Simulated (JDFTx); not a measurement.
# Geometry relaxation, with input and output: FeO (part 2 of 3)

Continued. System: FeO (R-3m, 2 atoms in the cell). Method: Kohn-Sham DFT of a periodic cell, PBEsol, PseudoDojo-SR-PBE-0.5-standard, spin-polarised (JDFTx 1.7.0 (patched build)); cutoff 1224.51 eV, 4×4×4 k-mesh, fermi-dirac of 0.05 eV, collinear spins. The structure derives from an entry of the Crystallography Open Database. The settings are looser than a standard set-up, so the numbers are not reference values.

Geometry of the input (Å; fractional positions):
```
1.5188  0.8769  2.5196
-1.5188  0.8769  2.5196
0.0000  -1.7538  2.5196
Fe 0.0000  0.0000  0.0000
O  0.5000  0.5000  0.5000
```

## Output, continued
```
-------- Electronic minimization -----------
Will mix electronic density at each iteration.
	FillingsUpdate:  mu: +0.567944405  nElectrons: 22.000000  magneticMoment: [ Abs: 4.01635  Tot: +3.99988 ]
	FillingsUpdate:  mu: +0.567709685  nElectrons: 22.000000  magneticMoment: [ Abs: 4.01512  Tot: +3.99865 ]
SCF: Cycle:  0   F: -137.821256819421251   dF: -2.102e-06   |Residual|: 5.347e-04   |deigs|: 2.109e-06
	FillingsUpdate:  mu: +0.567739950  nElectrons: 22.000000  magneticMoment: [ Abs: 4.01516  Tot: +3.99870 ]
SCF: Cycle:  1   F: -137.821256949696249   dF: -1.303e-07   |Residual|: 2.381e-04   |deigs|: 3.819e-05
	FillingsUpdate:  mu: +0.567723839  nElectrons: 22.000000  magneticMoment: [ Abs: 4.01521  Tot: +3.99875 ]
SCF: Cycle:  2   F: -137.821256977854830   dF: -2.816e-08   |Residual|: 1.295e-04   |deigs|: 1.822e-05
	FillingsUpdate:  mu: +0.567725762  nElectrons: 22.000000  magneticMoment: [ Abs: 4.01520  Tot: +3.99873 ]
SCF: Cycle:  3   F: -137.821256983003963   dF: -5.149e-09   |Residual|: 8.779e-05   |deigs|: 4.560e-06
	FillingsUpdate:  mu: +0.567723890  nElectrons: 22.000000  magneticMoment: [ Abs: 4.01520  Tot: +3.99874 ]
SCF: Cycle:  4   F: -137.821256983800680   dF: -7.967e-10   |Residual|: 3.597e-05   |deigs|: 2.658e-06
	FillingsUpdate:  mu: +0.567724909  nElectrons: 22.000000  magneticMoment: [ Abs: 4.01520  Tot: +3.99873 ]
SCF: Cycle:  5   F: -137.821256984061250   dF: -2.606e-10   |Residual|: 1.082e-05   |deigs|: 1.349e-06
SCF: Converged (|Delta E|<1.000000e-09 for 2 iters).

Setting wave functions to eigenvectors of Hamiltonian
# Lattice vectors:
R =
[      2.82453     -2.82453            0  ]
[      1.63074      1.63074     -3.26149  ]
[      4.66248      4.66248      4.66248  ]
unit cell volume = 128.855

# Strain tensor in Cartesian coordinates:
[   -0.0158966            0            0  ]
[            0   -0.0158966            0  ]
[            0            0   -0.0207571  ]

# Stress tensor in Cartesian coordinates [Eh/a0^3]:
[ -9.92723e-06            0            0  ]
[            0 -9.92723e-06            0  ]
[            0            0    1.995e-05  ]

# Ionic positions in lattice coordinates:
ion Fe  -0.000000000000000  -0.000000000000000   0.000000000000000 1
ion O   0.500000000000000   0.500000000000000   0.500000000000000 1

# Forces in Cartesian coordinates:
force Fe  -0.000000000000000   0.000000000000000  -0.000000000000000 1
force O  -0.000000000000000   0.000000000000000  -0.000000000000000 1

# Energy components:
   Eewald =      -96.5363096206336593
       EH =       36.5751252890744070
     Eloc =     -119.1150646149542780
      Enl =       -9.6770101324043587
      Exc =      -21.7768506510061570
 Exc_core =        3.8085542908761978
       KE =       68.9007874317720166
-------------------------------------
     Etot =     -137.8207680072758308
       TS =        0.0004889767854214
-------------------------------------
        F =     -137.8212569840612503

LatticeMinimize: Iter:   3  F: -137.821256984061250  |grad|_K:  6.114e-04  alpha:  1.000e+00  linmin: -9.927e-01

#--- Lowdin population analysis ---
# oxidation-state Fe +1.140
# magnetic-moments Fe +3.607
# oxidation-state O -1.002
# magnetic-moments O +0.404

-------- Electronic minimization -----------
Will mix electronic density at each iteration.
	FillingsUpdate:  mu: +0.567724909  nElectrons: 22.000000  magneticMoment: [ Abs: 4.01432  Tot: +3.99786 ]
	FillingsUpdate:  mu: +0.567905533  nElectrons: 22.000000  magneticMoment: [ Abs: 4.01521  Tot: +3.99873 ]
SCF: Cycle:  0   F: -137.821267913012008   dF: -2.916e-05   |Residual|: 1.785e-03   |deigs|: 3.526e-05
	FillingsUpdate:  mu: +0.567876272  nElectrons: 22.000000  magneticMoment: [ Abs: 4.01520  Tot: +3.99875 ]
SCF: Cycle:  1   F: -137.821268403362552   dF: -4.904e-07   |Residual|: 8.115e-04   |deigs|: 5.593e-05
	FillingsUpdate:  mu: +0.567889497  nElectrons: 22.000000  magneticMoment: [ Abs: 4.01514  Tot: +3.99870 ]
SCF: Cycle:  2   F: -137.821268615229769   dF: -2.119e-07   |Residual|: 4.657e-04   |deigs|: 2.585e-05
	FillingsUpdate:  mu: +0.567881943  nElectrons: 22.000000  magneticMoment: [ Abs: 4.01517  Tot: +3.99872 ]
SCF: Cycle:  3   F: -137.821268654355094   dF: -3.913e-08   |Residual|: 3.126e-04   |deigs|: 1.198e-05
	FillingsUpdate:  mu: +0.567887811  nElectrons: 22.000000  magneticMoment: [ Abs: 4.01515  Tot: +3.99870 ]
SCF: Cycle:  4   F: -137.821268660738781   dF: -6.384e-09   |Residual|: 9.741e-05   |deigs|: 9.388e-06
	FillingsUpdate:  mu: +0.567882600  nElectrons: 22.000000  magneticMoment: [ Abs: 4.01516  Tot: +3.99872 ]
SCF: Cycle:  5   F: -137.821268663241966   dF: -2.503e-09   |Residual|: 3.458e-05   |deigs|: 6.048e-06
	FillingsUpdate:  mu: +0.567883975  nElectrons: 22.000000  magneticMoment: [ Abs: 4.01516  Tot: +3.99871 ]
SCF: Cycle:  6   F: -137.821268663528116   dF: -2.861e-10   |Residual|: 1.498e-05   |deigs|: 1.645e-06
	FillingsUpdate:  mu: +0.567883872  nElectrons: 22.000000  magneticMoment: [ Abs: 4.01516  Tot: +3.99871 ]
SCF: Cycle:  7   F: -137.821268663571942   dF: -4.383e-11   |Residual|: 4.585e-06   |deigs|: 3.457e-07
SCF: Converged (|Delta E|<1.000000e-09 for 2 iters).

Setting wave functions to eigenvectors of Hamiltonian
# Lattice vectors:
R =
[      2.83059     -2.83059            0  ]
[      1.63424      1.63424     -3.26848  ]
[      4.64152      4.64152      4.64152  ]
unit cell volume = 128.826

# Strain tensor in Cartesian coordinates:
[    -0.013785            0            0  ]
[            0    -0.013785            0  ]
[            0            0   -0.0251595  ]

# Stress tensor in Cartesian coordinates [Eh/a0^3]:
[ -5.36739e-06            0            0  ]
[            0 -5.36739e-06            0  ]
[            0            0  5.92949e-06  ]

# Ionic positions in lattice coordinates:
ion Fe  -0.000000000000000  -0.000000000000000   0.000000000000000 1
ion O   0.500000000000000   0.500000000000000   0.500000000000000 1

# Forces in Cartesian coordinates:
force Fe  -0.000000000000000   0.000000000000000   0.000000000000000 1
force O  -0.000000000000000  -0.000000000000000   0.000000000000000 1

# Energy components:
   Eewald =      -96.5432274409468505
       EH =       36.5718152789531601
     Eloc =     -119.1052520185492369
      Enl =       -9.6772226938052679
      Exc =      -21.7770555076502390
 Exc_core =        3.8085543069143748
       KE =       68.9016069558011282
-------------------------------------
     Etot =     -137.8207811192829411
       TS =        0.0004875442890003
-------------------------------------
        F =     -137.8212686635719422

LatticeMinimize: Iter:   4  F: -137.821268663571942  |grad|_K:  2.414e-04  alpha:  1.000e+00  linmin: -9.511e-01

#--- Lowdin population analysis ---
# oxidation-state Fe +1.140
# magnetic-moments Fe +3.607
# oxidation-state O -1.002
# magnetic-moments O +0.404

-------- Electronic minimization -----------
Will mix electronic density at each iteration.
	FillingsUpdate:  mu: +0.567883872  nElectrons: 22.000000  magneticMoment: [ Abs: 4.02059  Tot: +4.00412 ]
	FillingsUpdate:  mu: +0.566834833  nElectrons: 22.000000  magneticMoment: [ Abs: 4.01515  Tot: +3.99871 ]
SCF: Cycle:  0   F: -137.821268535633294   dF: -7.905e-06   |Residual|: 1.329e-03   |deigs|: 9.270e-06
	FillingsUpdate:  mu: +0.566974381  nElectrons: 22.000000  magneticMoment: [ Abs: 4.01529  Tot: +3.99885 ]
SCF: Cycle:  1   F: -137.821269732029663   dF: -1.196e-06   |Residual|: 6.725e-04   |deigs|: 1.692e-04
	FillingsUpdate:  mu: +0.566913712  nElectrons: 22.000000  magneticMoment: [ Abs: 4.01550  Tot: +3.99905 ]
SCF: Cycle:  2   F: -137.821270036331811   dF: -3.043e-07   |Residual|: 2.881e-04   |deigs|: 7.119e-05
	FillingsUpdate:  mu: +0.566912574  nElectrons: 22.000000  magneticMoment: [ Abs: 4.01547  Tot: +3.99901 ]
SCF: Cycle:  3   F: -137.821270057716703   dF: -2.138e-08   |Residual|: 1.961e-04   |deigs|: 7.163e-06
	FillingsUpdate:  mu: +0.566912376  nElectrons: 22.000000  magneticMoment: [ Abs: 4.01547  Tot: +3.99902 ]
SCF: Cycle:  4   F: -137.821270060812793   dF: -3.096e-09   |Residual|: 7.855e-05   |deigs|: 3.649e-06
	FillingsUpdate:  mu: +0.566912682  nElectrons: 22.000000  magneticMoment: [ Abs: 4.01548  Tot: +3.99902 ]
SCF: Cycle:  5   F: -137.821270061466947   dF: -6.542e-10   |Residual|: 2.647e-05   |deigs|: 1.479e-06
	FillingsUpdate:  mu: +0.566912518  nElectrons: 22.000000  magneticMoment: [ Abs: 4.01548  Tot: +3.99902 ]
SCF: Cycle:  6   F: -137.821270061583050   dF: -1.161e-10   |Residual|: 1.121e-05   |deigs|: 6.797e-07
SCF: Converged (|Delta E|<1.000000e-09 for 2 iters).

Setting wave functions to eigenvectors of Hamiltonian
# Lattice vectors:
R =
[      2.83532     -2.83532            0  ]
[      1.63697      1.63697     -3.27394  ]
[      4.63231      4.63231      4.63231  ]
unit cell volume = 129.001

# Strain tensor in Cartesian coordinates:
[   -0.0121381            0            0  ]
[            0   -0.0121381            0  ]
[            0            0   -0.0270935  ]

# Stress tensor in Cartesian coordinates [Eh/a0^3]:
[  7.56684e-06            0            0  ]
[            0  7.56684e-06            0  ]
[            0            0  8.90746e-06  ]

# Ionic positions in lattice coordinates:
ion Fe  -0.000000000000000  -0.000000000000000   0.000000000000000 1
ion O   0.500000000000000   0.500000000000000   0.500000000000000 1

# Forces in Cartesian coordinates:
force Fe  -0.000000000000000  -0.000000000000000  -0.000000000000000 1
force O   0.000000000000000  -0.000000000000000   0.000000000000000 1

# Energy components:
   Eewald =      -96.4997366486587111
       EH =       36.5953717822020650
     Eloc =     -119.1706802611679876
      Enl =       -9.6767457547564426
      Exc =      -21.7760965039046752
 Exc_core =        3.8085543283661774
       KE =       68.8985507252631209
-------------------------------------
     Etot =     -137.8207823326564494
       TS =        0.0004877289266016
-------------------------------------
        F =     -137.8212700615830499

LatticeMinimize: Iter:   5  F: -137.821270061583050  |grad|_K:  3.494e-04  alpha:  1.000e+00  linmin:  1.770e-01

#--- Lowdin population analysis ---
# oxidation-state Fe +1.140
# magnetic-moments Fe +3.607
# oxidation-state O -1.002
# magnetic-moments O +0.403

-------- Electronic minimization -----------
Will mix electronic density at each iteration.
	FillingsUpdate:  mu: +0.566912518  nElectrons: 22.000000  magneticMoment: [ Abs: 4.00633  Tot: +3.98991 ]
	FillingsUpdate:  mu: +0.568687680  nElectrons: 22.000000  magneticMoment: [ Abs: 4.01549  Tot: +3.99902 ]
SCF: Cycle:  0   F: -137.821266555117774   dF: +2.130e-06   |Residual|: 1.628e-03   |deigs|: 8.850e-07
	FillingsUpdate:  mu: +0.568448491  nElectrons: 22.000000  magneticMoment: [ Abs: 4.01525  Tot: +3.99879 ]
SCF: Cycle:  1   F: -137.821269244590411   dF: -2.689e-06   |Residual|: 9.269e-04   |deigs|: 2.908e-04
	FillingsUpdate:  mu: +0.568542007  nElectrons: 22.000000  magneticMoment: [ Abs: 4.01494  Tot: +3.99849 ]
[... 2 further cycles ...]
SCF: Cycle:  4   F: -137.821270066083372   dF: -7.317e-10   |Residual|: 1.961e-05   |deigs|: 9.045e-07
	FillingsUpdate:  mu: +0.568552480  nElectrons: 22.000000  magneticMoment: [ Abs: 4.01494  Tot: +3.99851 ]
SCF: Cycle:  5   F: -137.821270066345704   dF: -2.623e-10   |Residual|: 6.743e-06   |deigs|: 1.964e-06
SCF: Converged (|Delta E|<1.000000e-09 for 2 iters).

Setting wave functions to eigenvectors of Hamiltonian
# Lattice vectors:
R =
[      2.83339     -2.83339            0  ]
[      1.63586      1.63586     -3.27171  ]
[      4.62806      4.62806      4.62806  ]
unit cell volume = 128.707

# Strain tensor in Cartesian coordinates:
[   -0.0128112            0            0  ]
[            0   -0.0128112            0  ]
[            0            0   -0.0279853  ]

# Stress tensor in Cartesian coordinates [Eh/a0^3]:
[ -8.27427e-06            0            0  ]
[            0 -8.27427e-06            0  ]
[            0            0 -7.76032e-06  ]

# Ionic positions in lattice coordinates:
ion Fe  -0.000000000000000  -0.000000000000000   0.000000000000000 1
ion O   0.500000000000000   0.500000000000000   0.500000000000000 1

# Forces in Cartesian coordinates:
force Fe   0.000000000000000   0.000000000000000   0.000000000000000 1
force O   0.000000000000000  -0.000000000000000   0.000000000000000 1

# Energy components:
   Eewald =      -96.5731104043330646
       EH =       36.5557576281447325
     Eloc =     -119.0604642997936509
      Enl =       -9.6775900774565926
      Exc =      -21.7777286409411879
 Exc_core =        3.8085542942400443
       KE =       68.9037985301840905
-------------------------------------
     Etot =     -137.8207829699555873
       TS =        0.0004870963901255
-------------------------------------
        F =     -137.8212700663457042

LatticeMinimize: Iter:   6  F: -137.821270066345704  |grad|_K:  3.515e-04  alpha:  1.000e+00  linmin:  9.848e-01

#--- Lowdin population analysis ---
# oxidation-state Fe +1.139
# magnetic-moments Fe +3.606
# oxidation-state O -1.002
# magnetic-moments O +0.404

-------- Electronic minimization -----------
Will mix electronic density at each iteration.
	FillingsUpdate:  mu: +0.568552480  nElectrons: 22.000000  magneticMoment: [ Abs: 4.01906  Tot: +4.00261 ]
	FillingsUpdate:  mu: +0.567753573  nElectrons: 22.000000  magneticMoment: [ Abs: 4.01493  Tot: +3.99851 ]
SCF: Cycle:  0   F: -137.821269946591599   dF: +4.367e-07   |Residual|: 7.305e-04   |deigs|: 2.724e-07
	FillingsUpdate:  mu: +0.567860859  nElectrons: 22.000000  magneticMoment: [ Abs: 4.01504  Tot: +3.99861 ]
SCF: Cycle:  1   F: -137.821270487509082   dF: -5.409e-07   |Residual|: 4.173e-04   |deigs|: 1.305e-04
	FillingsUpdate:  mu: +0.567818817  nElectrons: 22.000000  magneticMoment: [ Abs: 4.01518  Tot: +3.99875 ]
[... 2 further cycles ...]
SCF: Cycle:  4   F: -137.821270653951245   dF: -1.688e-10   |Residual|: 8.086e-06   |deigs|: 4.305e-07
	FillingsUpdate:  mu: +0.567814098  nElectrons: 22.000000  magneticMoment: [ Abs: 4.01518  Tot: +3.99874 ]
SCF: Cycle:  5   F: -137.821270653999790   dF: -4.854e-11   |Residual|: 3.218e-06   |deigs|: 7.696e-07
SCF: Converged (|Delta E|<1.000000e-09 for 2 iters).

Setting wave functions to eigenvectors of Hamiltonian
# Lattice vectors:
R =
[      2.83439     -2.83439            0  ]
[      1.63643      1.63643     -3.27287  ]
[      4.62954      4.62954      4.62954  ]
unit cell volume = 128.839

# Strain tensor in Cartesian coordinates:
[   -0.0124624            0            0  ]
[            0   -0.0124624            0  ]
[            0            0   -0.0276748  ]

# Stress tensor in Cartesian coordinates [Eh/a0^3]:
[ -9.26171e-07            0            0  ]
[            0 -9.26171e-07            0  ]
[            0            0 -5.06716e-07  ]

# Ionic positions in lattice coordinates:
ion Fe  -0.000000000000000  -0.000000000000000   0.000000000000000 1
ion O   0.500000000000000   0.500000000000000   0.500000000000000 1

# Forces in Cartesian coordinates:
force Fe   0.000000000000000  -0.000000000000000   0.000000000000000 1
force O   0.000000000000000  -0.000000000000000   0.000000000000000 1

# Energy components:
   Eewald =      -96.5400906252093876
       EH =       36.5735865955237998
     Eloc =     -119.1100696992564139
      Enl =       -9.6772088259295117
      Exc =      -21.7769947633846108
 Exc_core =        3.8085543085500704
       KE =       68.9014396893192327
-------------------------------------
     Etot =     -137.8207833203868233
       TS =        0.0004873336129786
-------------------------------------
        F =     -137.8212706539997896

LatticeMinimize: Iter:   7  F: -137.821270653999790  |grad|_K:  3.520e-05  alpha:  1.000e+00  linmin: -9.801e-01
LatticeMinimize: Converged (|Delta F|<1.000000e-06 for 2 iters).

#--- Lowdin population analysis ---
# oxidation-state Fe +1.140
# magnetic-moments Fe +3.607
# oxidation-state O -1.002
# magnetic-moments O +0.404

Dumping 'run.eigStats' ...
	eMin: -2.728078 at state 0 ( [ +0.000000 +0.000000 +0.000000 ] spin 1 )
	HOMO: +0.563769 at state 14 ( [ +0.000000 +0.000000 +0.250000 ] spin -1 )
	mu  : +0.567814
	LUMO: +0.568276 at state 24 ( [ +0.250000 +0.500000 -0.250000 ] spin -1 )
	eMax: +1.584611 at state 19 ( [ +0.000000 +0.500000 +0.500000 ] spin -1 )
	HOMO-LUMO gap: +0.004507
	Optical gap  : +0.035095 at state 13 ( [ +0.000000 +0.000000 +0.000000 ] spin -1 )
Done!
```

## Trajectory as extended XYZ (Å, eV, eV/Å), 8 frames, from step=0 to step=7
```
2
Lattice="1.5188 0.8769 2.5196 -1.5188 0.8769 2.5196 0.0000 -1.7538 2.5196" Properties=species:S:1:pos:R:3:forces:R:3 step=0 energy=-3750.27533
Fe    0.0000    0.0000    0.0000    0.0000   0.0000   0.0000
O     0.0000    0.0000    3.7794    0.0000   0.0000   0.0000
2
Lattice="1.5118 0.8728 2.5062 -1.5118 0.8728 2.5062 0.0000 -1.7457 2.5062" Properties=species:S:1:pos:R:3:forces:R:3 step=1 energy=-3750.29010
Fe    0.0000    0.0000    0.0000    0.0000   0.0000   0.0000
O     0.0000    0.0000    3.7593    0.0000   0.0000   0.0000
2
Lattice="1.4936 0.8623 2.4700 -1.4936 0.8623 2.4700 0.0000 -1.7247 2.4700" Properties=species:S:1:pos:R:3:forces:R:3 step=2 energy=-3750.30732
Fe    0.0000    0.0000    0.0000    0.0000   0.0000   0.0000
O     0.0000    0.0000    3.7050    0.0000   0.0000   0.0000
2
Lattice="1.4947 0.8630 2.4673 -1.4947 0.8630 2.4673 0.0000 -1.7259 2.4673" Properties=species:S:1:pos:R:3:forces:R:3 step=3 energy=-3750.30746
Fe    0.0000    0.0000    0.0000    0.0000   0.0000   0.0000
O     0.0000    0.0000    3.7009    0.0000   0.0000   0.0000
2
Lattice="1.4979 0.8648 2.4562 -1.4979 0.8648 2.4562 0.0000 -1.7296 2.4562" Properties=species:S:1:pos:R:3:forces:R:3 step=4 energy=-3750.30777
Fe    0.0000    0.0000    0.0000    0.0000   0.0000   0.0000
O     0.0000    0.0000    3.6843    0.0000   0.0000   0.0000
2
Lattice="1.5004 0.8662 2.4513 -1.5004 0.8662 2.4513 0.0000 -1.7325 2.4513" Properties=species:S:1:pos:R:3:forces:R:3 step=5 energy=-3750.30781
Fe    0.0000    0.0000    0.0000    0.0000   0.0000   0.0000
O     0.0000    0.0000    3.6770    0.0000   0.0000   0.0000
2
Lattice="1.4994 0.8657 2.4491 -1.4994 0.8657 2.4491 0.0000 -1.7313 2.4491" Properties=species:S:1:pos:R:3:forces:R:3 step=6 energy=-3750.30781
Fe    0.0000    0.0000    0.0000    0.0000   0.0000   0.0000
O     0.0000    0.0000    3.6736    0.0000   0.0000   0.0000
2
Lattice="1.4999 0.8660 2.4498 -1.4999 0.8660 2.4498 0.0000 -1.7319 2.4498" Properties=species:S:1:pos:R:3:forces:R:3 step=7 energy=-3750.30783
Fe    0.0000    0.0000    0.0000    0.0000   0.0000   0.0000
O     0.0000    0.0000    3.6748    0.0000   0.0000   0.0000
```

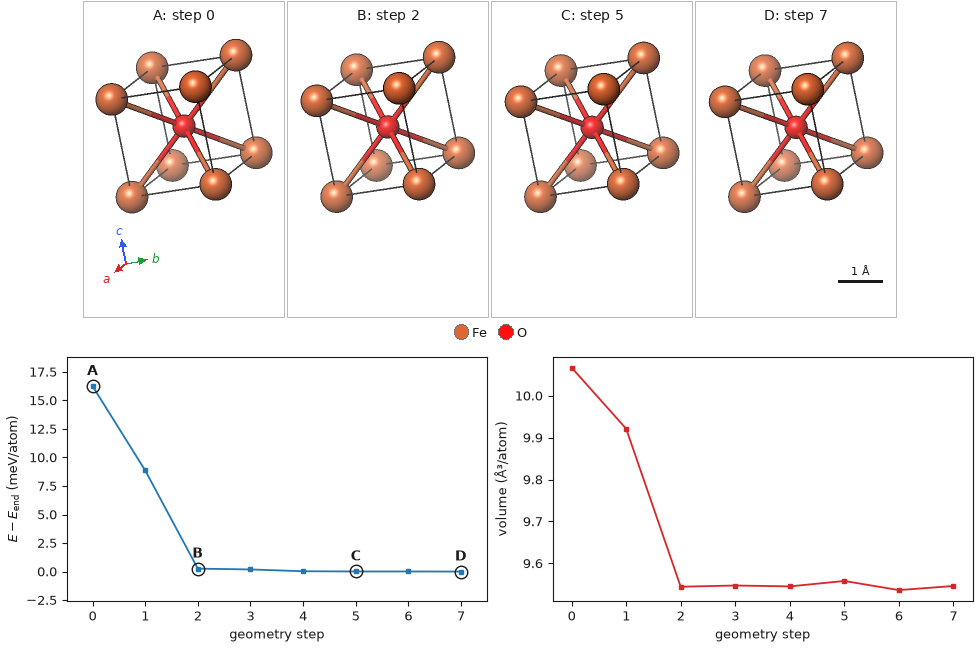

**Figure 1.** Frames of the relaxation (ball-and-stick view of the reduced cell, seen slightly off an axis) above the curves, on which the letters mark them (steps are counted from 0).

The command was `jdftx -c 1 -i FeO.in -o FeO.out`.
